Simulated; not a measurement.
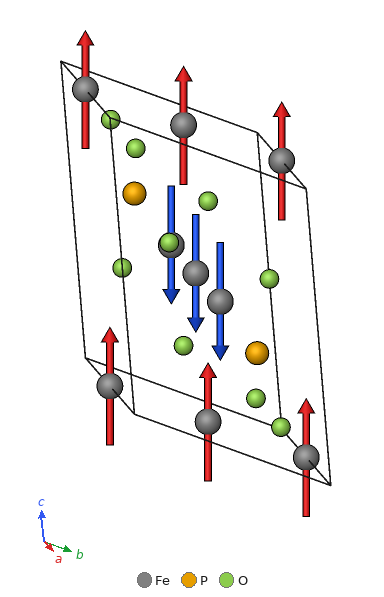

This spheres-only model is shown slightly off an axis. The frame is the cell (the run's own, in a reduced setting); atoms at its boundary are shown with their periodic copies. Arrows are the site magnetic moments above 0.25 μB (those induced on non-metal atoms are left out); longer means larger, and red and blue are up and down (without spin-orbit coupling the axis itself is arbitrary).

This is the lowest state found for Fe2PO5. The calculation: DFT, PAW plane waves, PBE+U, with a plane-wave cutoff of 420 eV, k-points about 0.33 Å⁻¹ apart, Fermi-Dirac smearing of 0.013 eV, U_eff = 2.67 eV on Fe d, collinear spins.

Question: Name the magnetic order and give the moments.

Answer: Antiferromagnetic (within this cell). Site moments: 2 Fe +3.7 μB and 2 Fe −3.7 μB. The net spin moment of the whole cell is 0.0 μB.

Note that this is a measured structure from the Crystallography Open Database, scaled to 102.4 % of the listed volume, and that it hasn't been relaxed. It went into a calculation with the program.

At this level of theory the cell isn't at rest (force components up to 1.3 eV/Å), so its distances can differ from those at equilibrium, the more so the softer the solid, and its magnetic state may change on relaxation.

Cost: the run behind this (16 atoms in its input) took 3.8 min of wall time on 2 threads (processor not recorded). The program was a development build.
